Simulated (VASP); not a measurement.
# Molecular dynamics, with input and output: Mg (part 4 of 5)

Mg (Im-3m, 18 atoms in the cell); Kohn-Sham DFT of a periodic cell, PBE, VASP PAW PBE potentials, recommended, no spin polarisation (VASP 6.6.1); cutoff 520 eV, 2×2×2 k-mesh, fermi-dirac of 0.0689 eV. The structure derives from a Materials Project entry. It belongs to a series of runs on one base structure; here: dynamics (nve) at 800 K, volume × 1.02.

Geometry of the input (Å; fractional positions):
```
3.5690  -7.1380  0.0000
0.0000  -3.5690  -7.1380
7.1380  0.0000  -3.5690
Mg 0.8333  0.8333  0.8333
Mg 0.5556  0.8889  0.2222
Mg 0.2778  0.9444  0.6111
Mg 0.9444  0.6111  0.2778
Mg 0.6667  0.6667  0.6667
Mg 0.3889  0.7222  0.0556
Mg 0.1111  0.7778  0.4444
Mg 0.7778  0.4444  0.1111
Mg 0.5000  0.5000  0.5000
Mg 0.2222  0.5556  0.8889
Mg 0.8889  0.2222  0.5556
Mg 0.6111  0.2778  0.9444
Mg 0.3333  0.3333  0.3333
Mg 0.0556  0.3889  0.7222
Mg 0.7222  0.0556  0.3889
Mg 0.4444  0.1111  0.7778
Mg 0.1667  0.1667  0.1667
Mg 0.0000  0.0000  0.0000
```

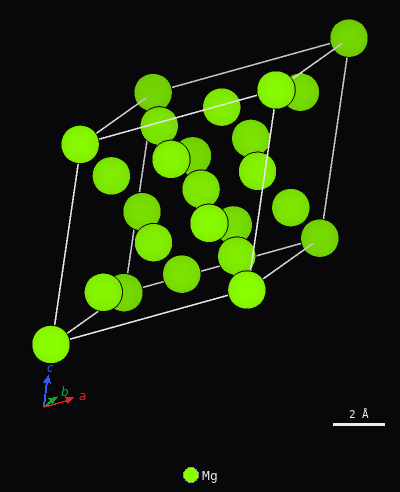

**Figure 1.** The geometry at step 8 of the log (spheres-only view of the cell of the calculation, seen slightly off an axis).

## Trajectory as extended XYZ, continued
```
18
Lattice="3.5690 -7.1380 0.0000 0.0000 -3.5690 -7.1380 7.1380 0.0000 -3.5690" Properties=species:S:1:pos:R:3:forces:R:3 step=1 energy=-26.68337 temperature=798.1
Mg    8.9117   -8.9240   -8.9063    0.0242   0.0050  -0.0191
Mg    3.5677   -7.1434   -7.1235    0.0100   0.0122  -0.0423
Mg    5.3587   -5.3510   -8.9378   -0.0296  -0.0149   0.0531
Mg    5.3439   -8.9310   -5.3528    0.0359   0.0416   0.0222
Mg    7.1472   -7.1370   -7.1374   -0.0405  -0.0001   0.0043
Mg    1.7818   -5.3520   -5.3651   -0.0082   0.0047   0.0271
Mg    3.5520   -3.5659   -7.1425    0.0410  -0.0245   0.0099
Mg    3.5680   -7.1222   -3.5707    0.0046  -0.0353  -0.0158
Mg    5.3620   -5.3531   -5.3573   -0.0123   0.0052  -0.0109
Mg    7.1348   -3.5559   -7.1357    0.0099  -0.0508  -0.0037
Mg    7.1464   -7.1318   -3.5709   -0.0261  -0.0207  -0.0032
Mg    8.9282   -5.3643   -5.3510   -0.0181   0.0436  -0.0013
Mg    3.5669   -3.5813   -3.5720    0.0095   0.0143  -0.0055
Mg    5.3578   -1.7791   -5.3502   -0.0035  -0.0113   0.0016
Mg    5.3562   -5.3548   -1.7906   -0.0104   0.0157   0.0249
Mg    7.1374   -3.5748   -3.5632    0.0137   0.0023  -0.0312
Mg    1.7866   -1.7942   -1.7950   -0.0007   0.0196   0.0262
Mg    0.0025   -3.5629   -7.1258    0.0006  -0.0059  -0.0367
18
Lattice="3.5690 -7.1380 0.0000 0.0000 -3.5690 -7.1380 7.1380 0.0000 -3.5690" Properties=species:S:1:pos:R:3:forces:R:3 step=2 energy=-26.67114 temperature=792.5
Mg    8.9008   -8.9254   -8.8900    0.0488   0.0089  -0.0398
Mg    3.5664   -7.1489   -7.1090    0.0187   0.0243  -0.0830
Mg    5.3638   -5.3486   -8.9530   -0.0580  -0.0307   0.1041
Mg    5.3344   -8.9394   -5.3521    0.0732   0.0815   0.0439
Mg    7.1564   -7.1361   -7.1368   -0.0795   0.0014   0.0093
Mg    1.7790   -5.3505   -5.3767   -0.0165   0.0091   0.0542
Mg    3.5351   -3.5629   -7.1471    0.0817  -0.0486   0.0188
Mg    3.5670   -7.1065   -3.5723    0.0088  -0.0720  -0.0328
Mg    5.3706   -5.3526   -5.3611   -0.0242   0.0098  -0.0212
Mg    7.1316   -3.5428   -7.1334    0.0167  -0.1005  -0.0066
Mg    7.1548   -7.1256   -3.5727   -0.0524  -0.0404  -0.0049
Mg    8.9339   -5.3750   -5.3485   -0.0347   0.0856  -0.0029
Mg    3.5649   -3.5937   -3.5751    0.0188   0.0280  -0.0112
Mg    5.3620   -1.7737   -5.3468   -0.0072  -0.0213   0.0043
Mg    5.3589   -5.3561   -1.7966   -0.0216   0.0323   0.0495
Mg    7.1367   -3.5807   -3.5575    0.0285   0.0036  -0.0627
Mg    1.7886   -1.8039   -1.8055   -0.0006   0.0394   0.0529
Mg    0.0049   -3.5567   -7.1135    0.0002  -0.0112  -0.0736
18
Lattice="3.5690 -7.1380 0.0000 0.0000 -3.5690 -7.1380 7.1380 0.0000 -3.5690" Properties=species:S:1:pos:R:3:forces:R:3 step=3 energy=-26.65086 temperature=783.3
Mg    8.8900   -8.9268   -8.8738    0.0743   0.0111  -0.0607
Mg    3.5652   -7.1543   -7.0945    0.0266   0.0354  -0.1235
Mg    5.3688   -5.3461   -8.9681   -0.0861  -0.0465   0.1542
Mg    5.3249   -8.9477   -5.3513    0.1114   0.1225   0.0666
Mg    7.1656   -7.1351   -7.1362   -0.1181   0.0039   0.0143
Mg    1.7763   -5.3489   -5.3882   -0.0241   0.0122   0.0813
Mg    3.5183   -3.5599   -7.1515    0.1203  -0.0720   0.0279
Mg    3.5659   -7.0908   -3.5741    0.0134  -0.1093  -0.0508
Mg    5.3791   -5.3521   -5.3650   -0.0360   0.0148  -0.0305
Mg    7.1284   -3.5299   -7.1311    0.0230  -0.1512  -0.0102
Mg    7.1631   -7.1195   -3.5746   -0.0788  -0.0586  -0.0053
Mg    8.9396   -5.3856   -5.3460   -0.0507   0.1291  -0.0040
Mg    3.5628   -3.6060   -3.5781    0.0275   0.0428  -0.0163
Mg    5.3662   -1.7683   -5.3435   -0.0106  -0.0307   0.0074
Mg    5.3616   -5.3574   -1.8026   -0.0328   0.0475   0.0739
Mg    7.1361   -3.5865   -3.5518    0.0436   0.0058  -0.0939
Mg    1.7907   -1.8135   -1.8160    0.0022   0.0593   0.0798
Mg    0.0074   -3.5506   -7.1014   -0.0026  -0.0158  -0.1106
18
Lattice="3.5690 -7.1380 0.0000 0.0000 -3.5690 -7.1380 7.1380 0.0000 -3.5690" Properties=species:S:1:pos:R:3:forces:R:3 step=4 energy=-26.62282 temperature=770.6
Mg    8.8792   -8.9282   -8.8576    0.1000   0.0133  -0.0824
Mg    3.5639   -7.1596   -7.0802    0.0328   0.0450  -0.1616
Mg    5.3738   -5.3437   -8.9831   -0.1127  -0.0610   0.2026
Mg    5.3155   -8.9559   -5.3505    0.1496   0.1635   0.0901
Mg    7.1746   -7.1341   -7.1356   -0.1564   0.0074   0.0191
Mg    1.7735   -5.3474   -5.3996   -0.0309   0.0144   0.1078
Mg    3.5015   -3.5569   -7.1560    0.1585  -0.0946   0.0363
Mg    3.5649   -7.0752   -3.5758    0.0181  -0.1466  -0.0694
Mg    5.3875   -5.3516   -5.3688   -0.0477   0.0187  -0.0396
Mg    7.1252   -3.5170   -7.1288    0.0273  -0.2010  -0.0139
Mg    7.1713   -7.1134   -3.5765   -0.1044  -0.0777  -0.0046
Mg    8.9452   -5.3961   -5.3435   -0.0659   0.1715  -0.0040
Mg    3.5608   -3.6182   -3.5812    0.0360   0.0581  -0.0221
Mg    5.3705   -1.7629   -5.3402   -0.0137  -0.0405   0.0099
Mg    5.3642   -5.3586   -1.8085   -0.0440   0.0632   0.0983
Mg    7.1355   -3.5923   -3.5461    0.0587   0.0077  -0.1249
Mg    1.7928   -1.8231   -1.8263    0.0054   0.0798   0.1063
Mg    0.0098   -3.5445   -7.0893   -0.0088  -0.0200  -0.1477
18
Lattice="3.5690 -7.1380 0.0000 0.0000 -3.5690 -7.1380 7.1380 0.0000 -3.5690" Properties=species:S:1:pos:R:3:forces:R:3 step=5 energy=-26.58736 temperature=754.5
Mg    8.8686   -8.9296   -8.8415    0.1248   0.0139  -0.1041
Mg    3.5627   -7.1649   -7.0660    0.0378   0.0546  -0.1986
Mg    5.3787   -5.3413   -8.9979   -0.1388  -0.0749   0.2494
Mg    5.3062   -8.9640   -5.3495    0.1883   0.2040   0.1140
Mg    7.1834   -7.1331   -7.1350   -0.1941   0.0125   0.0245
Mg    1.7707   -5.3458   -5.4110   -0.0381   0.0144   0.1341
Mg    3.4849   -3.5541   -7.1604    0.1963  -0.1168   0.0443
Mg    3.5640   -7.0598   -3.5776    0.0223  -0.1845  -0.0877
Mg    5.3959   -5.3511   -5.3727   -0.0584   0.0225  -0.0490
Mg    7.1220   -3.5044   -7.1265    0.0300  -0.2507  -0.0179
Mg    7.1795   -7.1073   -3.5784   -0.1305  -0.0960  -0.0033
Mg    8.9507   -5.4064   -5.3410   -0.0799   0.2142  -0.0036
Mg    3.5588   -3.6304   -3.5843    0.0440   0.0737  -0.0283
Mg    5.3747   -1.7575   -5.3368   -0.0169  -0.0498   0.0125
Mg    5.3668   -5.3597   -1.8144   -0.0558   0.0780   0.1218
Mg    7.1349   -3.5981   -3.5406    0.0731   0.0104  -0.1560
Mg    1.7949   -1.8326   -1.8366    0.0101   0.0998   0.1334
Mg    0.0123   -3.5384   -7.0774   -0.0167  -0.0237  -0.1857
18
Lattice="3.5690 -7.1380 0.0000 0.0000 -3.5690 -7.1380 7.1380 0.0000 -3.5690" Properties=species:S:1:pos:R:3:forces:R:3 step=6 energy=-26.54488 temperature=735.1
Mg    8.8581   -8.9310   -8.8255    0.1505   0.0143  -0.1282
Mg    3.5615   -7.1702   -7.0520    0.0424   0.0636  -0.2347
Mg    5.3835   -5.3391   -9.0125   -0.1650  -0.0894   0.2942
Mg    5.2972   -8.9719   -5.3485    0.2278   0.2437   0.1381
Mg    7.1921   -7.1321   -7.1343   -0.2304   0.0189   0.0299
Mg    1.7678   -5.3442   -5.4222   -0.0443   0.0133   0.1596
Mg    3.4685   -3.5513   -7.1648    0.2322  -0.1384   0.0520
Mg    3.5630   -7.0445   -3.5795    0.0277  -0.2243  -0.1070
Mg    5.4043   -5.3506   -5.3767   -0.0702   0.0265  -0.0563
Mg    7.1189   -3.4919   -7.1242    0.0317  -0.2990  -0.0221
Mg    7.1875   -7.1014   -3.5803   -0.1550  -0.1132  -0.0007
Mg    8.9562   -5.4166   -5.3385   -0.0929   0.2550  -0.0022
Mg    3.5569   -3.6426   -3.5874    0.0517   0.0901  -0.0339
Mg    5.3789   -1.7522   -5.3334   -0.0198  -0.0589   0.0148
Mg    5.3694   -5.3608   -1.8201   -0.0675   0.0922   0.1447
Mg    7.1345   -3.6039   -3.5352    0.0883   0.0141  -0.1860
Mg    1.7970   -1.8420   -1.8468    0.0173   0.1193   0.1603
Mg    0.0147   -3.5323   -7.0656   -0.0255  -0.0275  -0.2232
18
Lattice="3.5690 -7.1380 0.0000 0.0000 -3.5690 -7.1380 7.1380 0.0000 -3.5690" Properties=species:S:1:pos:R:3:forces:R:3 step=7 energy=-26.49589 temperature=712.9
Mg    8.8476   -8.9324   -8.8096    0.1756   0.0135  -0.1519
Mg    3.5604   -7.1754   -7.0382    0.0455   0.0711  -0.2689
Mg    5.3881   -5.3369   -9.0268   -0.1893  -0.1030   0.3369
Mg    5.2883   -8.9796   -5.3474    0.2682   0.2833   0.1629
Mg    7.2006   -7.1311   -7.1336   -0.2657   0.0261   0.0349
Mg    1.7649   -5.3426   -5.4333   -0.0502   0.0117   0.1843
Mg    3.4522   -3.5487   -7.1692    0.2681  -0.1594   0.0591
Mg    3.5621   -7.0294   -3.5815    0.0321  -0.2638  -0.1267
Mg    5.4126   -5.3501   -5.3807   -0.0816   0.0298  -0.0638
Mg    7.1158   -3.4798   -7.1219    0.0314  -0.3454  -0.0265
Mg    7.1954   -7.0955   -3.5822   -0.1795  -0.1304   0.0026
Mg    8.9616   -5.4265   -5.3361   -0.1042   0.2955  -0.0001
Mg    3.5549   -3.6546   -3.5906    0.0601   0.1070  -0.0391
Mg    5.3830   -1.7470   -5.3301   -0.0220  -0.0668   0.0177
Mg    5.3719   -5.3618   -1.8257   -0.0786   0.1062   0.1670
Mg    7.1341   -3.6097   -3.5300    0.1025   0.0171  -0.2148
Mg    1.7991   -1.8513   -1.8568    0.0254   0.1388   0.1868
Mg    0.0171   -3.5263   -7.0541   -0.0368  -0.0296  -0.2616
18
Lattice="3.5690 -7.1380 0.0000 0.0000 -3.5690 -7.1380 7.1380 0.0000 -3.5690" Properties=species:S:1:pos:R:3:forces:R:3 step=8 energy=-26.44099 temperature=687.9
Mg    8.8374   -8.9338   -8.7939    0.2009   0.0129  -0.1764
Mg    3.5593   -7.1806   -7.0247    0.0486   0.0791  -0.3005
Mg    5.3925   -5.3347   -9.0408   -0.2121  -0.1167   0.3768
Mg    5.2796   -8.9870   -5.3461    0.3086   0.3223   0.1875
Mg    7.2089   -7.1300   -7.1329   -0.3001   0.0337   0.0400
Mg    1.7620   -5.3410   -5.4442   -0.0557   0.0083   0.2096
Mg    3.4363   -3.5462   -7.1735    0.3018  -0.1789   0.0654
Mg    3.5611   -7.0146   -3.5836    0.0373  -0.3028  -0.1462
Mg    5.4209   -5.3495   -5.3847   -0.0934   0.0330  -0.0702
Mg    7.1127   -3.4679   -7.1197    0.0297  -0.3915  -0.0306
Mg    7.2032   -7.0898   -3.5840   -0.2046  -0.1461   0.0073
Mg    8.9669   -5.4362   -5.3336   -0.1146   0.3342   0.0024
Mg    3.5531   -3.6666   -3.5937    0.0670   0.1245  -0.0456
Mg    5.3872   -1.7418   -5.3267   -0.0242  -0.0748   0.0196
Mg    5.3743   -5.3627   -1.8312   -0.0895   0.1188   0.1883
Mg    7.1338   -3.6155   -3.5250    0.1174   0.0197  -0.2427
Mg    1.8012   -1.8605   -1.8667    0.0342   0.1589   0.2130
Mg    0.0195   -3.5202   -7.0428   -0.0506  -0.0324  -0.2995
18
Lattice="3.5690 -7.1380 0.0000 0.0000 -3.5690 -7.1380 7.1380 0.0000 -3.5690" Properties=species:S:1:pos:R:3:forces:R:3 step=9 energy=-26.38082 temperature=660.6
Mg    8.8273   -8.9351   -8.7783    0.2266   0.0116  -0.2022
Mg    3.5582   -7.1857   -7.0114    0.0500   0.0856  -0.3312
Mg    5.3968   -5.3327   -9.0545   -0.2336  -0.1311   0.4148
Mg    5.2713   -8.9942   -5.3447    0.3494   0.3597   0.2117
Mg    7.2169   -7.1289   -7.1321   -0.3335   0.0429   0.0455
Mg    1.7590   -5.3394   -5.4550   -0.0606   0.0037   0.2332
Mg    3.4205   -3.5439   -7.1777    0.3342  -0.1979   0.0719
Mg    3.5603   -7.0000   -3.5858    0.0420  -0.3416  -0.1647
Mg    5.4290   -5.3489   -5.3889   -0.1045   0.0357  -0.0762
Mg    7.1097   -3.4564   -7.1175    0.0268  -0.4363  -0.0350
Mg    7.2107   -7.0842   -3.5859   -0.2284  -0.1614   0.0127
Mg    8.9721   -5.4456   -5.3311   -0.1238   0.3721   0.0050
Mg    3.5513   -3.6784   -3.5970    0.0734   0.1437  -0.0516
Mg    5.3913   -1.7367   -5.3233   -0.0264  -0.0833   0.0220
Mg    5.3766   -5.3636   -1.8364   -0.1011   0.1306   0.2093
Mg    7.1336   -3.6213   -3.5202    0.1315   0.0226  -0.2693
Mg    1.8033   -1.8695   -1.8763    0.0438   0.1785   0.2388
Mg    0.0218   -3.5142   -7.0317   -0.0661  -0.0352  -0.3365
18
Lattice="3.5690 -7.1380 0.0000 0.0000 -3.5690 -7.1380 7.1380 0.0000 -3.5690" Properties=species:S:1:pos:R:3:forces:R:3 step=10 energy=-26.31607 temperature=631.2
Mg    8.8174   -8.9365   -8.7629    0.2518   0.0100  -0.2287
Mg    3.5572   -7.1907   -6.9984    0.0513   0.0918  -0.3592
Mg    5.4008   -5.3308   -9.0678   -0.2536  -0.1447   0.4519
Mg    5.2632   -9.0010   -5.3430    0.3910   0.3962   0.2360
Mg    7.2246   -7.1278   -7.1313   -0.3654   0.0529   0.0510
Mg    1.7560   -5.3378   -5.4655   -0.0658  -0.0021   0.2564
Mg    3.4051   -3.5418   -7.1819    0.3653  -0.2160   0.0789
Mg    3.5594   -6.9857   -3.5882    0.0472  -0.3805  -0.1834
Mg    5.4371   -5.3482   -5.3930   -0.1155   0.0390  -0.0814
Mg    7.1066   -3.4453   -7.1153    0.0236  -0.4799  -0.0392
Mg    7.2181   -7.0788   -3.5878   -0.2517  -0.1761   0.0193
Mg    8.9772   -5.4546   -5.3286   -0.1320   0.4091   0.0080
Mg    3.5496   -3.6902   -3.6002    0.0793   0.1633  -0.0576
Mg    5.3955   -1.7317   -5.3198   -0.0286  -0.0906   0.0237
Mg    5.3789   -5.3642   -1.8415   -0.1123   0.1419   0.2291
Mg    7.1335   -3.6270   -3.5157    0.1453   0.0257  -0.2945
Mg    1.8055   -1.8784   -1.8858    0.0545   0.1980   0.2633
Mg    0.0241   -3.5083   -7.0209   -0.0827  -0.0368  -0.3737
18
Lattice="3.5690 -7.1380 0.0000 0.0000 -3.5690 -7.1380 7.1380 0.0000 -3.5690" Properties=species:S:1:pos:R:3:forces:R:3 step=11 energy=-26.24750 temperature=600.0
Mg    8.8078   -8.9378   -8.7477    0.2760   0.0059  -0.2550
Mg    3.5562   -7.1956   -6.9858    0.0510   0.0975  -0.3867
Mg    5.4046   -5.3291   -9.0808   -0.2729  -0.1578   0.4868
Mg    5.2555   -9.0075   -5.3412    0.4314   0.4316   0.2599
Mg    7.2319   -7.1267   -7.1305   -0.3963   0.0637   0.0556
Mg    1.7529   -5.3362   -5.4758   -0.0703  -0.0085   0.2786
Mg    3.3900   -3.5398   -7.1860    0.3955  -0.2335   0.0851
Mg    3.5586   -6.9718   -3.5907    0.0522  -0.4193  -0.2016
Mg    5.4450   -5.3476   -5.3973   -0.1273   0.0408  -0.0861
Mg    7.1036   -3.4346   -7.1132    0.0185  -0.5213  -0.0443
Mg    7.2252   -7.0735   -3.5896   -0.2745  -0.1896   0.0263
Mg    8.9822   -5.4633   -5.3261   -0.1391   0.4444   0.0103
Mg    3.5479   -3.7017   -3.6035    0.0856   0.1835  -0.0639
Mg    5.3995   -1.7267   -5.3164   -0.0305  -0.0980   0.0252
Mg    5.3810   -5.3648   -1.8464   -0.1236   0.1528   0.2479
Mg    7.1335   -3.6327   -3.5114    0.1592   0.0295  -0.3179
Mg    1.8078   -1.8871   -1.8950    0.0662   0.2163   0.2880
Mg    0.0263   -3.5024   -7.0105   -0.1007  -0.0385  -0.4096
18
Lattice="3.5690 -7.1380 0.0000 0.0000 -3.5690 -7.1380 7.1380 0.0000 -3.5690" Properties=species:S:1:pos:R:3:forces:R:3 step=12 energy=-26.17591 temperature=567.5
Mg    8.7984   -8.9392   -8.7327    0.2992   0.0019  -0.2826
Mg    3.5553   -7.2004   -6.9734    0.0501   0.1030  -0.4128
Mg    5.4082   -5.3275   -9.0932   -0.2908  -0.1712   0.5188
Mg    5.2482   -9.0135   -5.3391    0.4722   0.4661   0.2833
Mg    7.2390   -7.1254   -7.1296   -0.4250   0.0750   0.0608
Mg    1.7497   -5.3346   -5.4858   -0.0743  -0.0167   0.3008
Mg    3.3753   -3.5381   -7.1900    0.4249  -0.2493   0.0911
Mg    3.5579   -6.9582   -3.5935    0.0571  -0.4573  -0.2188
Mg    5.4529   -5.3469   -5.4016   -0.1385   0.0422  -0.0903
Mg    7.1007   -3.4244   -7.1111    0.0132  -0.5616  -0.0492
Mg    7.2321   -7.0683   -3.5915   -0.2965  -0.2020   0.0340
Mg    8.9870   -5.4716   -5.3236   -0.1451   0.4778   0.0125
Mg    3.5463   -3.7131   -3.6069    0.0912   0.2044  -0.0700
Mg    5.4036   -1.7218   -5.3129   -0.0326  -0.1055   0.0264
Mg    5.3831   -5.3652   -1.8511   -0.1347   0.1628   0.2655
Mg    7.1337   -3.6384   -3.5074    0.1720   0.0332  -0.3398
Mg    1.8101   -1.8956   -1.9039    0.0778   0.2346   0.3117
Mg    0.0284   -3.4965   -7.0005   -0.1201  -0.0397  -0.4440
18
Lattice="3.5690 -7.1380 0.0000 0.0000 -3.5690 -7.1380 7.1380 0.0000 -3.5690" Properties=species:S:1:pos:R:3:forces:R:3 step=13 energy=-26.10213 temperature=533.9
Mg    8.7893   -8.9405   -8.7180    0.3219  -0.0021  -0.3095
Mg    3.5544   -7.2052   -6.9615    0.0487   0.1083  -0.4358
Mg    5.4115   -5.3260   -9.1052   -0.3074  -0.1844   0.5492
Mg    5.2413   -9.0192   -5.3367    0.5123   0.4984   0.3056
Mg    7.2456   -7.1242   -7.1287   -0.4520   0.0867   0.0660
Mg    1.7465   -5.3330   -5.4956   -0.0790  -0.0250   0.3212
Mg    3.3609   -3.5365   -7.1940    0.4525  -0.2634   0.0965
Mg    3.5572   -6.9450   -3.5964    0.0617  -0.4941  -0.2349
Mg    5.4606   -5.3461   -5.4060   -0.1505   0.0437  -0.0929
Mg    7.0977   -3.4147   -7.1090    0.0078  -0.5994  -0.0533
Mg    7.2387   -7.0634   -3.5932   -0.3171  -0.2137   0.0428
Mg    8.9918   -5.4794   -5.3211   -0.1498   0.5099   0.0142
Mg    3.5448   -3.7244   -3.6103    0.0970   0.2261  -0.0758
Mg    5.4076   -1.7171   -5.3094   -0.0340  -0.1133   0.0270
Mg    5.3850   -5.3655   -1.8555   -0.1458   0.1721   0.2822
Mg    7.1341   -3.6441   -3.5037    0.1842   0.0381  -0.3607
Mg    1.8124   -1.9039   -1.9126    0.0892   0.2530   0.3358
Mg    0.0304   -3.4906   -6.9908   -0.1400  -0.0412  -0.4777
18
Lattice="3.5690 -7.1380 0.0000 0.0000 -3.5690 -7.1380 7.1380 0.0000 -3.5690" Properties=species:S:1:pos:R:3:forces:R:3 step=14 energy=-26.02705 temperature=499.8
Mg    8.7804   -8.9418   -8.7035    0.3436  -0.0066  -0.3367
Mg    3.5536   -7.2098   -6.9499    0.0474   0.1134  -0.4578
Mg    5.4146   -5.3247   -9.1168   -0.3222  -0.1961   0.5769
Mg    5.2348   -9.0244   -5.3341    0.5499   0.5280   0.3273
Mg    7.2518   -7.1228   -7.1277   -0.4771   0.0991   0.0708
Mg    1.7432   -5.3314   -5.5051   -0.0827  -0.0345   0.3404
Mg    3.3470   -3.5352   -7.1978    0.4784  -0.2764   0.1020
Mg    3.5565   -6.9323   -3.5995    0.0668  -0.5319  -0.2494
Mg    5.4682   -5.3453   -5.4105   -0.1624   0.0446  -0.0946
Mg    7.0947   -3.4055   -7.1070    0.0024  -0.6347  -0.0577
Mg    7.2450   -7.0586   -3.5950   -0.3378  -0.2244   0.0522
Mg    8.9964   -5.4868   -5.3185   -0.1537   0.5396   0.0154
Mg    3.5434   -3.7354   -3.6138    0.1017   0.2493  -0.0819
Mg    5.4116   -1.7124   -5.3059   -0.0355  -0.1200   0.0276
Mg    5.3868   -5.3656   -1.8597   -0.1559   0.1801   0.2978
Mg    7.1346   -3.6497   -3.5003    0.1957   0.0429  -0.3798
Mg    1.8149   -1.9120   -1.9210    0.1014   0.2702   0.3578
Mg    0.0323   -3.4848   -6.9816   -0.1604  -0.0422  -0.5091
```

The PBE dynamics run behind this (18 atoms in its input) needed 4.7 min (wall time) on one MPI rank of Intel Xeon 6975P-C (Granite Rapids). The command was `mpirun -np 1 vasp_std > vasp.out`. The host was shared with other jobs, which can slow a run.
